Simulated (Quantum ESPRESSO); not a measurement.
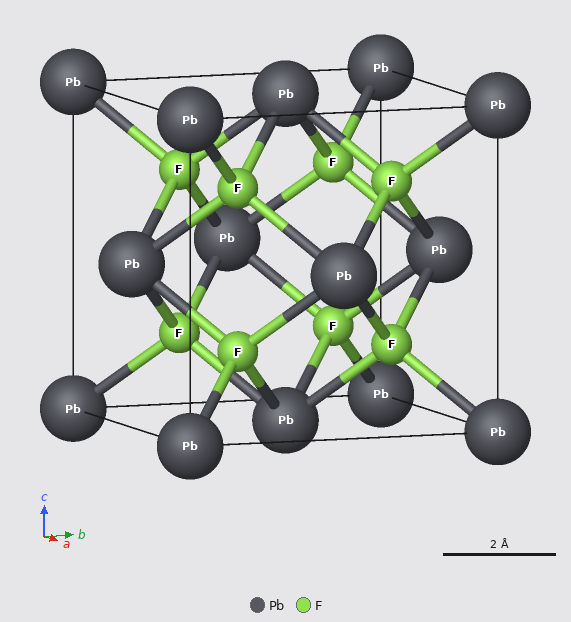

The input geometry (ball-and-stick view of the cell 4 times as large as that of the calculation, set on its symmetry axes, seen slightly off an axis). An atom can appear more than once, as a periodic image.

## Projected density-of-states run of PbF$_{2}$

- system: PbF$_{2}$ (Fm-3m, 3 atoms in the cell)
- method: Kohn-Sham DFT of a periodic cell, RGE2, spin-orbit coupling, PseudoDojo 0.4 FR PBE standard (Quantum ESPRESSO 7.5)

The structure derives from an entry of the Crystallography Open Database. The run did not end well.

**Log**
```
This program is part of the open-source Quantum ESPRESSO suite
     for quantum simulation of materials; please cite
         "P. Giannozzi et al., J. Phys.:Condens. Matter 21 395502 (2009);
         "P. Giannozzi et al., J. Phys.:Condens. Matter 29 465901 (2017);
         "P. Giannozzi et al., J. Chem. Phys. 152 154105 (2020);
          URL
     in publications or presentations arising from this work. More details at

     IMPORTANT: XC functional enforced from input :
     Exchange-correlation= XC-000I-000I-142L-143L-000I-000I
                           (   0   0 142 143   0   0   0)
     Any further DFT definition will be discarded
     Please, verify this is what you really want

     G-vector sticks info
     --------------------
     sticks:   dense  smooth     PW     G-vecs:    dense   smooth      PW
     Sum        1459    1459    433                36613    36613    5961

     Using Slab Decomposition

     bravais-lattice index     =            0
     lattice parameter (alat)  =       7.9203  a.u.
     unit-cell volume          =     351.3272 (a.u.)^3
     number of atoms/cell      =            3
     number of atomic types    =            2
     number of electrons       =        28.00
     number of Kohn-Sham states=           42
     kinetic-energy cutoff     =      84.0000  Ry
     charge density cutoff     =     336.0000  Ry
     scf convergence threshold =      6.0E-10
     mixing beta               =       0.5000
     number of iterations used =            8  plain     mixing
     Exchange-correlation= XC-000I-000I-142L-143L-000I-000I
                           (   0   0 142 143   0   0   0)
     Non magnetic calculation with spin-orbit

     celldm(1)=   7.920311  celldm(2)=   0.000000  celldm(3)=   0.000000
     celldm(4)=   0.000000  celldm(5)=   0.000000  celldm(6)=   0.000000

     crystal axes: (cart. coord. in units of alat)
               a(1) = (   0.000000   0.707107   0.707107 )
               a(2) = (   0.707107   0.000000   0.707107 )
               a(3) = (   0.707107   0.707107   0.000000 )

     reciprocal axes: (cart. coord. in units 2 pi/alat)
               b(1) = ( -0.707107  0.707107  0.707107 )
               b(2) = (  0.707107 -0.707107  0.707107 )
               b(3) = (  0.707107  0.707107 -0.707107 )

     PseudoPot. # 1 for Pb read from file:
     Pb.upf
     Pseudo is Norm-conserving + core correction, Zval = 14.0
     Generated using ONCVPSP code by D. R. Hamann
     Using radial grid of 1782 points, 10 beta functions with:
                l(1) =   0
                l(2) =   0
                l(3) =   1
                l(4) =   1
                l(5) =   1
                l(6) =   1
                l(7) =   2
                l(8) =   2
                l(9) =   2
               l(10) =   2

     PseudoPot. # 2 for F  read from file:
     F.upf
     Pseudo is Norm-conserving + core correction, Zval =  7.0
     Generated using ONCVPSP code by D. R. Hamann
     Using radial grid of  832 points,  8 beta functions with:
                l(1) =   0
                l(2) =   0
                l(3) =   1
                l(4) =   1
                l(5) =   1
                l(6) =   1
                l(7) =   2
                l(8) =   2

     atomic species   valence    mass     pseudopotential
     Pb               14.00   207.20000     Pb( 1.00)
     F                 7.00    18.99840     F ( 1.00)

     No symmetry found

   Cartesian axes

     site n.     atom                  positions (alat units)
         1        Pb     tau(   1) = (   0.0000000   0.0000000   0.0000000  )
         2        F      tau(   2) = (   1.0606602   1.0606602   1.0606602  )
         3        F      tau(   3) = (   0.3535534   0.3535534   0.3535534  )

     number of k points=   172

     Number of k-points >= 100: set verbosity='high' to print them.

     Dense  grid:    36613 G-vectors     FFT dimensions: (  48,  48,  48)

     WARNING: libxc functional with ID  143 depends
      on external parameters: check the user_guide of
      QE if you need to modify them or to check their
      default values.

     Initial potential from superposition of free atoms

     starting charge      27.9974, renormalised to      28.0000
     Starting wfcs are   34 randomized atomic wfcs +    8 random wfcs

     Self-consistent Calculation

     iteration #  1     ecut=    84.00 Ry     beta= 0.50
     CG style diagonalization
     ethr =  1.00E-02,  avg # of iterations =  3.5

     total energy              =    -238.39587734 Ry
     estimated scf accuracy    <       0.46559486 Ry

     iteration #  2     ecut=    84.00 Ry     beta= 0.50
     CG style diagonalization
     ethr =  1.66E-03,  avg # of iterations =  3.4

     total energy              =    -238.55393850 Ry
     estimated scf accuracy    <       0.12802584 Ry

     iteration #  3     ecut=    84.00 Ry     beta= 0.50
     CG style diagonalization
     ethr =  4.57E-04,  avg # of iterations =  3.2

     total energy              =    -238.56707107 Ry
     estimated scf accuracy    <       0.00921856 Ry

     iteration #  4     ecut=    84.00 Ry     beta= 0.50
     CG style diagonalization
     c_bands:  1 eigenvalues not converged
     c_bands:  1 eigenvalues not converged
     c_bands:  1 eigenvalues not converged
     c_bands:  1 eigenvalues not converged
     c_bands:  1 eigenvalues not converged
     c_bands:  1 eigenvalues not converged
     c_bands:  1 eigenvalues not converged
     c_bands:  1 eigenvalues not converged
     c_bands:  1 eigenvalues not converged
     c_bands:  1 eigenvalues not converged
     c_bands:  1 eigenvalues not converged
     c_bands:  1 eigenvalues not converged
     c_bands:  1 eigenvalues not converged
     c_bands:  1 eigenvalues not converged
     c_bands:  1 eigenvalues not converged
     c_bands:  1 eigenvalues not converged
     c_bands:  1 eigenvalues not converged
     c_bands:  1 eigenvalues not converged
     c_bands:  1 eigenvalues not converged
     c_bands:  1 eigenvalues not converged
     c_bands:  2 eigenvalues not converged
     ethr =  3.29E-05,  avg # of iterations =  4.8

     total energy              =    -238.57232334 Ry
     estimated scf accuracy    <       0.01763375 Ry

     iteration #  5     ecut=    84.00 Ry     beta= 0.50
     CG style diagonalization
     ethr =  3.29E-05,  avg # of iterations =  3.1

     total energy              =    -238.57085626 Ry
     estimated scf accuracy    <       0.00524020 Ry

     iteration #  6     ecut=    84.00 Ry     beta= 0.50
     CG style diagonalization
     ethr =  1.87E-05,  avg # of iterations =  3.3

     total energy              =    -238.57193069 Ry
     estimated scf accuracy    <       0.00005516 Ry

     iteration #  7     ecut=    84.00 Ry     beta= 0.50
     CG style diagonalization
     ethr =  1.97E-07,  avg # of iterations =  4.4

     total energy              =    -238.57199802 Ry
     estimated scf accuracy    <       0.00012580 Ry

     iteration #  8     ecut=    84.00 Ry     beta= 0.50
     CG style diagonalization
     ethr =  1.97E-07,  avg # of iterations =  3.1

     total energy              =    -238.57198221 Ry
     estimated scf accuracy    <       0.00004608 Ry

     iteration #  9     ecut=    84.00 Ry     beta= 0.50
     CG style diagonalization
     ethr =  1.65E-07,  avg # of iterations =  3.3

     total energy              =    -238.57199188 Ry
     estimated scf accuracy    <       0.00000034 Ry

     iteration # 10     ecut=    84.00 Ry     beta= 0.50
     CG style diagonalization
     ethr =  1.22E-09,  avg # of iterations =  4.1

     total energy              =    -238.57199183 Ry
     estimated scf accuracy    <       0.00000156 Ry

     iteration # 11     ecut=    84.00 Ry     beta= 0.50
     CG style diagonalization
```

This output came from the following input.

**Input**
```
&CONTROL
  calculation = 'scf'
  prefix = 'pwscf'
  outdir = './tmp'
  pseudo_dir = './pseudo'
  tprnfor = .true.
  tstress = .true.
  disk_io = 'low'
/
&SYSTEM
  ibrav = 0
  nat = 3
  ntyp = 2
  ecutwfc = 84
  nbnd = 42
  input_dft = 'XC-000I-000I-142L-143L-000I-000I'
  occupations = 'fixed'
  noncolin = .true.
  lspinorb = .true.
  nosym = .true.
/
&ELECTRONS
  conv_thr = 6d-10
  electron_maxstep = 120
  mixing_beta = 0.5
  diagonalization = 'cg'
/
ATOMIC_SPECIES
Pb   207.2000 Pb.upf
F     18.9984 F.upf
CELL_PARAMETERS angstrom
   0.0000000000    2.9636600000    2.9636600000
   2.9636600000    0.0000000000    2.9636600000
   2.9636600000    2.9636600000    0.0000000000
ATOMIC_POSITIONS angstrom
Pb     0.0000000000    0.0000000000    0.0000000000
F      4.4454900000    4.4454900000    4.4454900000
F      1.4818300000    1.4818300000    1.4818300000
K_POINTS automatic
7 7 7 0 0 0
```

Launch command:
```bash
OMP_NUM_THREADS=1 pw.x -in pw.in > pw.out
```

**Outcome**

| quantity | value |
| --- | --- |
| outcome | stopped at the time limit |
| space group (tolerance 0.01 Å) | Fm-3m (225) |
| hardware | 1 thread of AMD EPYC (Zen 3), 24 GiB of memory available, shared host |
| wall time | 24 min |
| peak memory | 1.1 GiB |

**Diagnosis**

Settings noted for this run: nosym set to true; diagonalization set to cg. The run was cut off by its time limit, so the output is incomplete. Further notes kept with the run: potentials made for another functional. Points of doubt noted for this run: potentials made for another functional.
